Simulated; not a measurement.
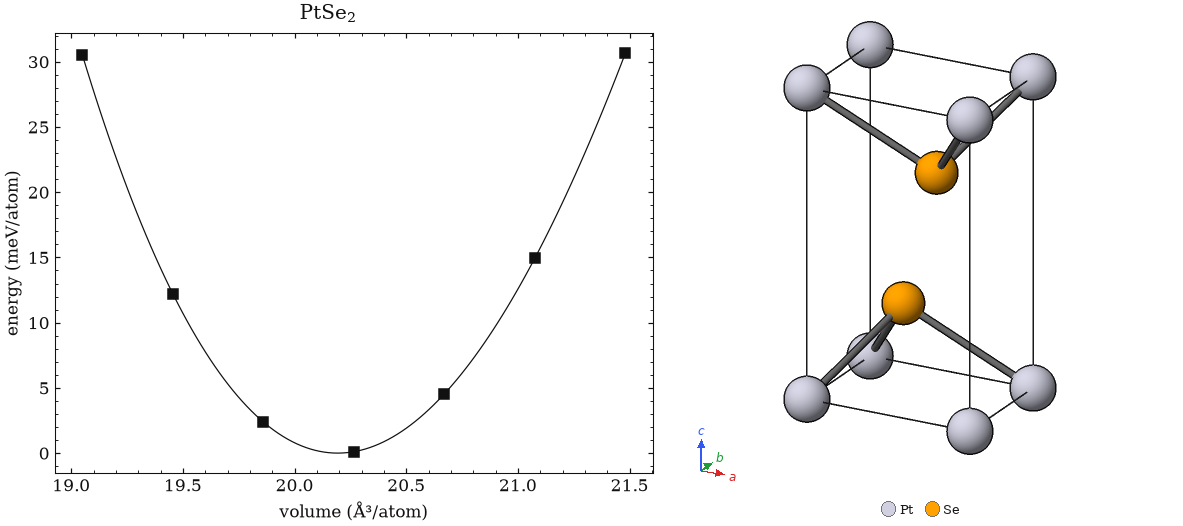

The plot gives the computed energy against volume for PtSe₂, space group P-3m1 (No. 164). The conventional cell is drawn beside the plot.

Cell as given: a = 3.724 Å, b = 3.724 Å, c = 5.062 Å, α = 90.00°, β = 90.00°, γ = 120.00°; 3 atoms.

Calculation: plane-wave DFT, no spin polarisation; energies at scaled volumes of the given cell, shape and fractions fixed, counted from the fit's minimum, third-order Birch-Murnaghan fit. Level: LDA.

k mesh 8×8×5; occupations Fermi–Dirac; smearing width 0.05 eV; potentials built-in PAW; wave cutoff 420 eV; density cutoff 1680 eV.

This calculation gives: equilibrium volume 20.19 Å³/atom and bulk modulus 135 GPa.

Now the level changes from LDA to r2SCAN. The second calculation uses wave cutoff 500.0 eV. What happens?

The equilibrium volume rises from 20.19 to 21.02 Å³/atom (+4.1 %) and the bulk modulus falls from 135 to 122 GPa (−10 %).

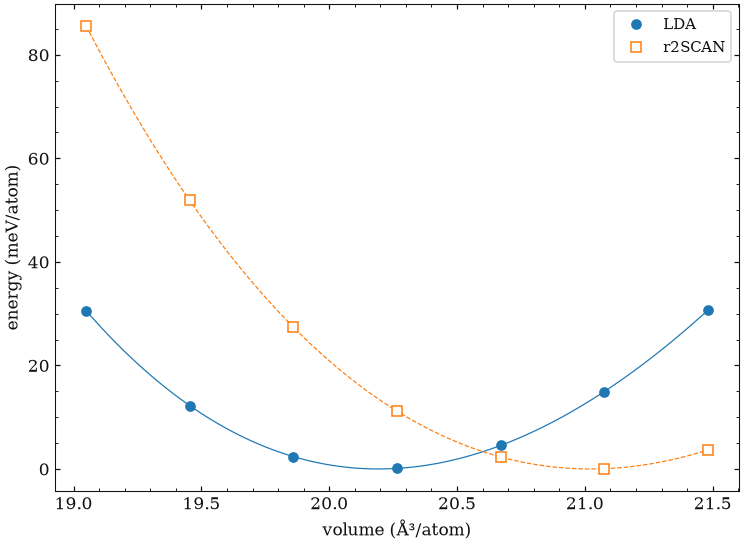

The two results together.

For both, limits of the calculation: spin-orbit coupling left out, heavy elements; the atomic fractions, and in a volume scan the shape, are frozen while scaling, which makes layered, chain and framework solids too stiff.

V0 and the bulk modulus come from third-order Birch–Murnaghan fits.

Wall times with 3 atoms in the input: LDA single point (7 runs), 1.1 to 1.6 s each; r2SCAN single point (7 runs), 2.7 to 3.3 s each; LDA equation of state, 9.7 s; r2SCAN equation of state, 21 s. They ran on 2 threads of Intel Xeon 6975P-C (Granite Rapids). The times give a sense of scale, and aren't a controlled comparison. The hosts were shared, and the program was a development build.
